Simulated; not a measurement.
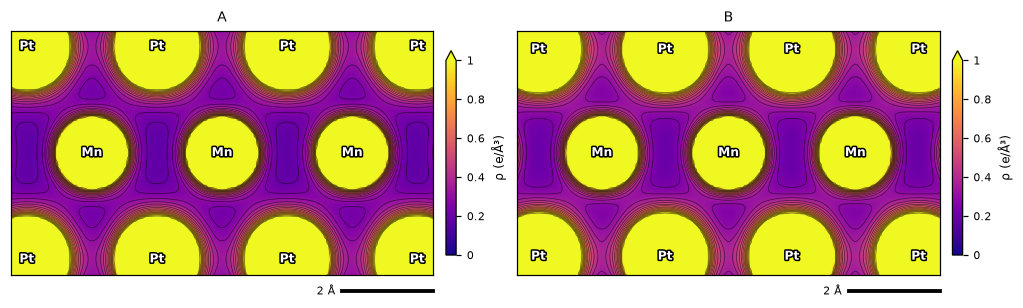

MnPt. The valence charge density (pseudo) of two cells that differ in size, on the (101) plane of each (indices in the axes of the calculation cell), at one length scale and on one colour scale; one has 14.1 and the other 15.2 Å³ an atom.

Theory: Kohn-Sham DFT of a periodic cell, PBE, built-in PAW.

> Which is the denser cell? Describe the effect of the change.

Panel B is the smaller cell, by 8 % in volume. From the larger cell to the smaller, Mn–Mn goes from 2.87 to 2.79 Å, and the density at its midpoint from 0.17 to 0.2 e/Å³; Pt–Pt goes from 2.87 to 2.79 Å, and the density at its midpoint from 0.34 to 0.38 e/Å³; Mn–Pt goes from 2.75 to 2.68 Å, and the density at its midpoint from 0.31 to 0.36 e/Å³; the pressure goes from −1.8 to 12 GPa; the largest moment (Mn) goes from 3.8 to 3.6 μB.

Of two timed runs behind this (PBE single point; inputs of 2 atoms), the shorter took 12 s of wall time and the longer 17 s, on one thread of Intel Xeon at 2.3 GHz. The hosts were shared, so the times are rough. The program was a development build.
